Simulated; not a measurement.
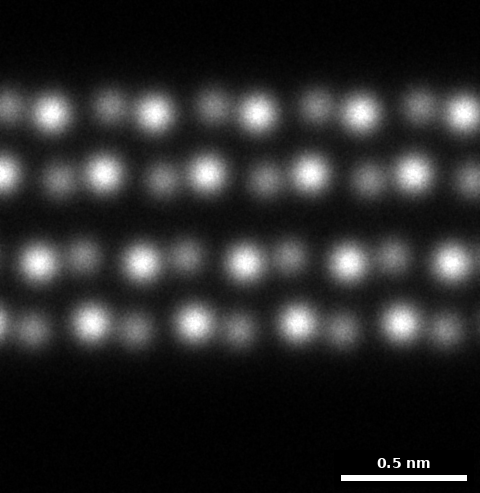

Cross-section of a slab, seen along a direction in its plane, the normal pointing up. Simulation: incoherent imaging, intensity Z^1.7 per atom, probe width 1.20 Å, thin sample. The probe carries 25 % of its weight in a tail 2.5 times as wide. Shot noise was added. Atomic positions: the end point of a relaxation in a fixed cell with the program, DFT PBE, scalar-relativistic, plane waves, PAW. The model holds Sb and As.

Question: How many atomic planes does the slab have, and what do they hold from top to bottom?

Answer: 4 planes (atoms within 0.35 Å in height count as one plane):

| plane | content | depth below the top plane (Å) |
| --- | --- | --- |
| 1 | SbAs | 0.0 |
| 2 | SbAs | 2.7 |
| 3 | SbAs | 6.0 |
| 4 | SbAs | 8.7 |

Question: How thick is it, and how does it end on either side?

Answer: The outermost planes are 8.7 Å apart. The upper face ends in SbAs and the lower in SbAs, so the sequence of planes is the same from both sides.

The model is a (012) slab of SbAs (R-3m).

Time and hardware: the PBE relaxation behind this (8 atoms in its input) took 20 min on one thread (processor not recorded). The program was a development build.
